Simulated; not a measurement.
Input

```
crystal:
  lattice:
    - [3.3206565896, 0.0, 0.0]
    - [-1.6603282948, 2.8757729638, 0.0]
    - [0.0, 0.0, 15.2519276725]
  atoms:
    - { symbol: W, position: [0.3333333333, 0.6666666667, 0.25] }
    - { symbol: W, position: [0.6666666667, 0.3333333333, 0.75] }
    - { symbol: Se, position: [0.3333333333, 0.6666666667, 0.6399761126] }
    - { symbol: Se, position: [0.6666666667, 0.3333333333, 0.1399761126] }
    - { symbol: Se, position: [0.3333333333, 0.6666666667, 0.8600238874] }
    - { symbol: Se, position: [0.6666666667, 0.3333333333, 0.3600238874] }
basis:
  ecutwfc: 420
kpoints:
  mp_grid: { grid: [12, 12, 2] }
  band_path:
    path:
      - [[0.0, 0.0, 0.0], [0.5, 0.0, 0.0], [0.33333333, 0.33333333, 0.0], [0.0, 0.0, 0.0], [0.0, 0.0, 0.5], [0.5, 0.0, 0.5], [0.33333333, 0.33333333, 0.5], [0.0, 0.0, 0.5]]
      - [[0.5, 0.0, 0.5], [0.5, 0.0, 0.0]]
      - [[0.33333333, 0.33333333, 0.5], [0.33333333, 0.33333333, 0.0]]
    npoints: 14
hamiltonian:
  xc: pbe
scf:
  occupations: { method: gaussian, width: 0.02 }
  n_extra_bands: 15
output:
  forces: true
  stress: true
  eigenvalues: true
  populations: true
  dos: { projected: true, de: 0.02, nscf_kmesh: { grid: [18, 18, 3] } }
  bader: true
  write_density: true
  write_potential: true
  elf: true
  volumetric_format: npy
```

Command:

```sh
dft run input.yaml --threads 1 --pin off --max-ram 2560MiB --backend cpu --events-out ev --progress --plain --runs-dir out
```

Below, planes, directions and counts refer to the conventional cell (a = 3.32 Å, b = 3.32 Å, c = 15.25 Å, α = 90.00°, β = 90.00°, γ = 120.00°).

Space group P6₃/mmc; a structure taken from a database or generated by program, which may or may not match a known phase.

Theory: DFT PBE, scalar-relativistic, plane waves, PAW.

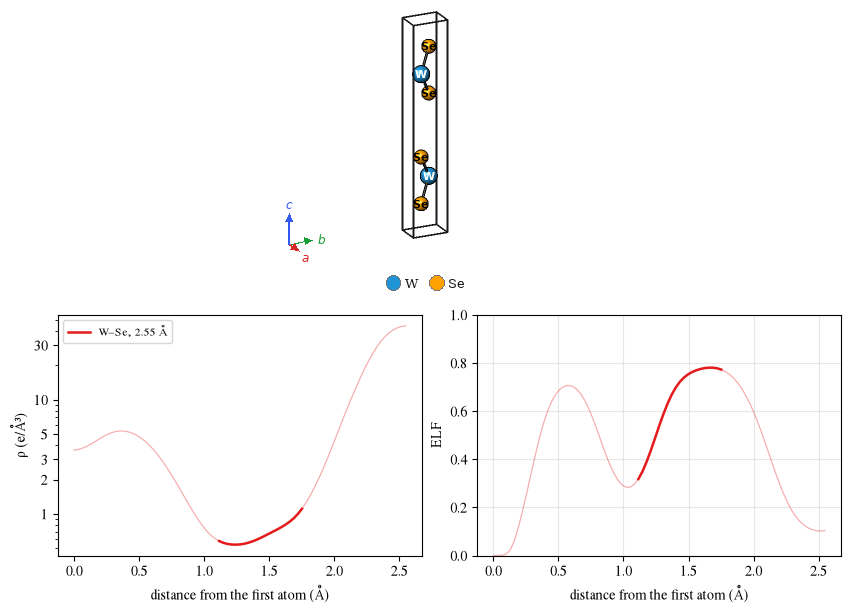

WSe₂. Valence charge density (pseudo) and electron localisation function along straight lines between neighbouring atoms. Thin, pale parts lie inside the atomic spheres. The structure is drawn too.

The density is the valence pseudo-density of a PAW calculation; it isn't the true density close to the nuclei.

What can be read from the curves?

W–Se (2.55 Å): the density is about 0.54 e/Å³ at the midpoint; the ELF is about 0.55 at the midpoint.

The PBE single point behind this (6 atoms in its input) took 97 s on one thread of AMD EPYC 7R43 (Zen 3), with a peak memory of 0.89 GiB. The host was shared, and the program was a development build.
